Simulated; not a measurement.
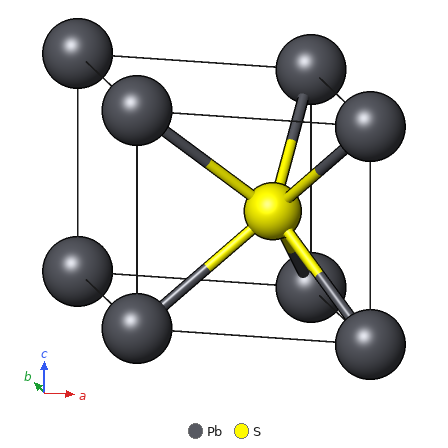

System: PbS, space group P-6m2 (No. 187). The picture shows the conventional cell.

Structure:
```yaml
crystal:
  lattice:
    - [4.08970, 0.00000, 0.00000]
    - [-2.04485, 3.54178, 0.00000]
    - [0.00000, 0.00000, 3.78817]
  atoms:
    - { symbol: Pb, position: [0.00000, 0.00000, 0.00000] }
    - { symbol: S, position: [0.66667, 0.33333, 0.50000] }
```

Computed with an electronic-structure code: all-electron LAPW DFT, no spin polarisation; energies at scaled volumes of the given cell, shape and fractions fixed, counted from the fit's minimum, third-order Birch-Murnaghan fit. Level: PBE.

```
         setting                                   value
          k mesh                                   8×8×7
     occupations                             Fermi–Dirac
  smearing width                                 0.05 eV
      potentials  all electron LAPW, scalar relativistic
program settings              basis error eV/atom 0.0005
```

What does the calculation give for the energy and pressure against volume? The volume takes the values 25.79, 26.34, 26.89, 27.44, 27.98, 28.53, 29.08 Å³/atom.

A third-order Birch–Murnaghan fit gives V0 = 27.45 Å³/atom, B0 = 49.5 GPa and B′ = 3.3. The energy is 17.05 meV/atom at volume 25.79 Å³/atom and 13.73 meV/atom at 29.08 Å³/atom; the lowest computed point is at volume 27.44 Å³/atom (−0.01 meV/atom). The pressure falls from 3.44 GPa at volume 25.79 Å³/atom to −2.58 GPa at 29.08 Å³/atom, and changes sign near 27.45 Å³/atom.

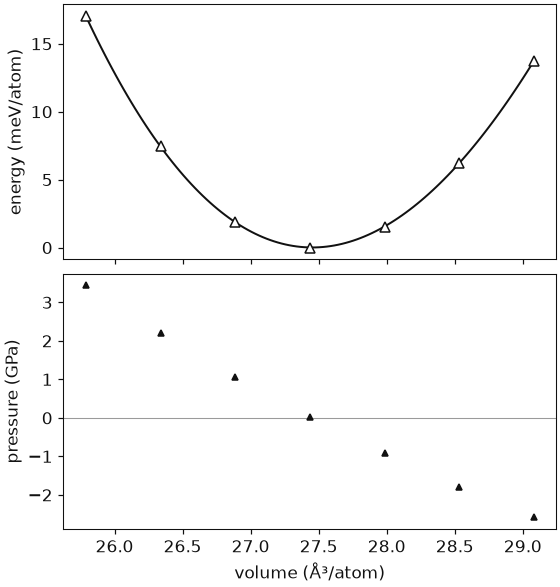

Keep in mind: spin-orbit coupling left out, heavy elements; the atomic fractions, and in a volume scan the shape, are frozen while scaling, which makes layered, chain and framework solids too stiff.

The PBE equation of state behind this (2 atoms in its input) took 1.7 min (wall time) on one thread of Arm Neoverse V2. The host was shared, and the program was a development build.
